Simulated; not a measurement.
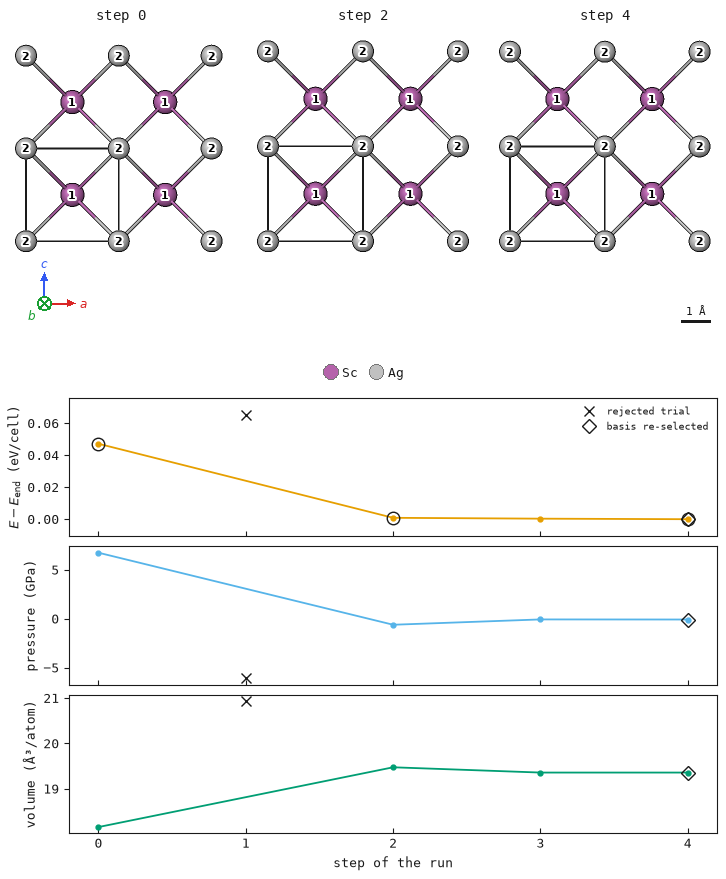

Frames of a relaxation of crystalline ScAg (a generated structure, set up in Pm-3m), marked on the history of the run. The picture is a ball-and-stick view of the cell of the calculation, repeated 2 × 1 × 2 with one cell outlined, seen along the b axis.

Case: Pd → Ag on all its sites, cell and atoms relaxed.

The calculation used an electronic-structure code, DFT PBEsol, scalar-relativistic, plane waves, PAW.

Input file:
```yaml
crystal:
  lattice:
    - [3.3114804021, 0.0, 0.0]
    - [0.0, 3.3114804021, 0.0]
    - [0.0, 0.0, 3.3114804021]
  atoms:
    - { symbol: Sc, position: [0.5, 0.5, 0.5] }
    - { symbol: Ag, position: [0.0, 0.0, 0.0] }
basis:
  ecutwfc: 420
kpoints:
  mp_grid: { grid: [12, 12, 12] }
hamiltonian:
  xc: pbesol
scf:
  occupations: { method: gaussian, width: 0.1 }
output:
  forces: true
  stress: true
  eigenvalues: true
relax:
  adjacent_minimum: "off"
  f_tol: 0.01
  max_steps: 60
  cell: { stress_tol: 0.1 }
```

Launched with:
```bash
dft run input.yaml --threads 1 --pin off --max-ram 2560MiB --backend cpu --events-out ev --progress --plain --runs-dir out
```

Describe the path.

Answer. No atom moves by more than 0.005 Å relative to the cell. The drawn cell changes as follows: a = b = c 3.311 → 3.383 Å (+2.2 %); the volume changes by +6.6 %. Near-neighbour distances that change, for instance: Sc1–Sc1 3.311 → 3.383 Å, Sc1–Ag2 2.868 → 2.930 Å. The space group stays Pm-3m (No. 221). The energy falls by 47.2 meV per cell of the calculation in 2 accepted moves (4 points after the start). All forces vanish by symmetry, so only the cell relaxes. Pressure: 6.75 GPa at the start and −0.08 GPa at the end. The line search rejected the trial step at point 1 of the run. At 1 point the geometry stayed and the basis and grid were re-selected for the new cell (energy shift of 0.3 meV per cell of the calculation at most each time). The run took 17 s on 1 thread of Arm Neoverse V1, on a shared host, peak memory 0.35 GiB. From step 0 to 2: volume +7.3 %, energy −46.3 meV per cell of the calculation. From step 2 to 4: volume −0.6 %, energy −0.9 meV per cell of the calculation.

| step | E − E(0), meV/atom | pressure, GPa | volume, Å³/atom | note |
| --- | --- | --- | --- | --- |
| 0 | 0.00 | 6.75 | 18.157 |  |
| 1 | 9.15 | -6.09 | 20.928 | rejected |
| 2 | -23.16 | -0.61 | 19.475 |  |
| 3 | -23.42 | -0.06 | 19.358 |  |
| 4 | -23.59 | -0.08 | 19.358 | same geometry, new basis |
